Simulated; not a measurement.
Given this structure:

```yaml
crystal:
  lattice:
    - [4.11883, 0.00000, 0.00000]
    - [-2.05942, 3.56701, 0.00000]
    - [0.00000, 0.00000, 6.70055]
  atoms:
    - { symbol: Ge, position: [0.66667, 0.33333, 0.05836] }
    - { symbol: Ge, position: [0.33333, 0.66667, 0.55836] }
    - { symbol: Ge, position: [0.66667, 0.33333, 0.44164] }
    - { symbol: Ge, position: [0.33333, 0.66667, 0.94164] }
```

> What would you see if this were drawn?

The element is germanium. The lattice is primitive hexagonal and the space group P6_3/mmc (No. 194). This arrangement goes by the name hexagonal diamond (lonsdaleite type). The cell holds four atoms. Ge is linked to four Ge in a tetrahedral arrangement at 2.50 to 2.57 Å. The bonds build a three-dimensional framework.

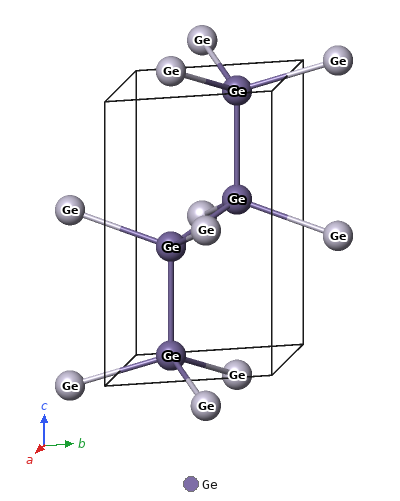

View slightly off an axis, drawn as a ball-and-stick model. Atoms at the boundary of the conventional unit cell (the box) are drawn once for each face, edge or corner they touch. Neighbours across the faces are drawn wherever a bond reaches them, in fainter colours. Colours: germanium purple.

The structure comes from a structure listed in the Materials Project. The cell was then strained or its atoms displaced on purpose. It was run through an electronic-structure code as a DFT input.

The PBE single point behind this (4 atoms in its input) needed 15 s of wall time on one thread (processor not recorded). Command: `dft run input.yaml --threads 1 --pin off --max-ram 1331MiB --backend cpu --events-out ev --progress --plain --runs-dir out`. The program was a development build.
